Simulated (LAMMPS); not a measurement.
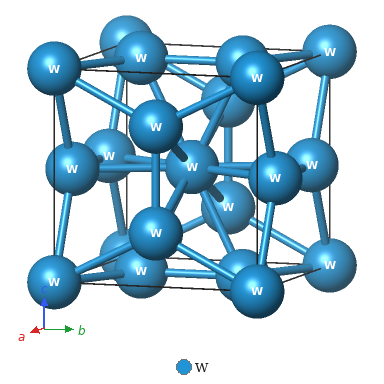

System: W, space group Pm-3n (No. 223). The picture shows the conventional cell.

Starting cell:
```cif
data_structure
_symmetry_space_group_name_H-M 'P 1'
_symmetry_Int_Tables_number 1
_cell_length_a 5.0830
_cell_length_b 5.0830
_cell_length_c 5.0830
_cell_angle_alpha 90.000
_cell_angle_beta 90.000
_cell_angle_gamma 90.000
_cell_volume 131.33
loop_
_atom_site_label
_atom_site_type_symbol
_atom_site_fract_x
_atom_site_fract_y
_atom_site_fract_z
_atom_site_occupancy
W1 W 0.50000 0.25000 0.00000 1
W2 W 0.50000 0.75000 0.00000 1
W3 W 0.75000 0.00000 0.50000 1
W4 W 0.25000 0.00000 0.50000 1
W5 W 0.00000 0.50000 0.75000 1
W6 W 0.00000 0.50000 0.25000 1
W7 W 0.50000 0.50000 0.50000 1
W8 W 0.00000 0.00000 0.00000 1
```

Computed with LAMMPS 22 Jul 2025 update 4: interatomic potential or force field; energies at scaled volumes of the given cell, shape and fractions fixed unless a setting frees them, counted from the fit's minimum, third-order Birch-Murnaghan fit.

- method: MEAM
- potentials: library.meam

Describe the result: the energy against volume. The volume takes the values 15.43, 15.76, 16.09, 16.42, 16.74, 17.07, 17.40 Å³/atom.

A third-order Birch–Murnaghan fit gives V0 = 16.77 Å³/atom, B0 = 300 GPa and B′ = 4.9. The energy is 118 meV/atom at volume 15.43 Å³/atom and 21 meV/atom at 17.40 Å³/atom; the lowest computed point is at volume 16.74 Å³/atom (0 meV/atom).

```tsv
volume (Å³/atom)	energy (meV/atom)
15.43	118
15.76	65
16.09	28
16.42	7
16.74	0
17.07	5
17.40	21
```

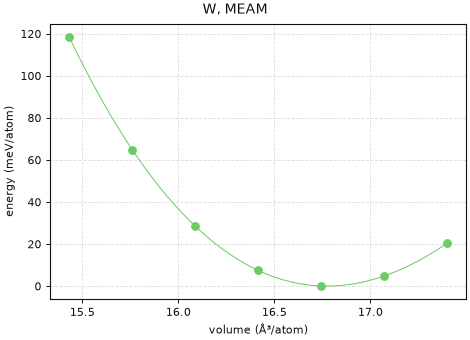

Cost: the LAMMPS run behind this took 0.09 s on one thread of Arm Neoverse V1. The command was `lmp -in in.lammps -log none -nocite`. The host was shared with other jobs, which can slow a run.
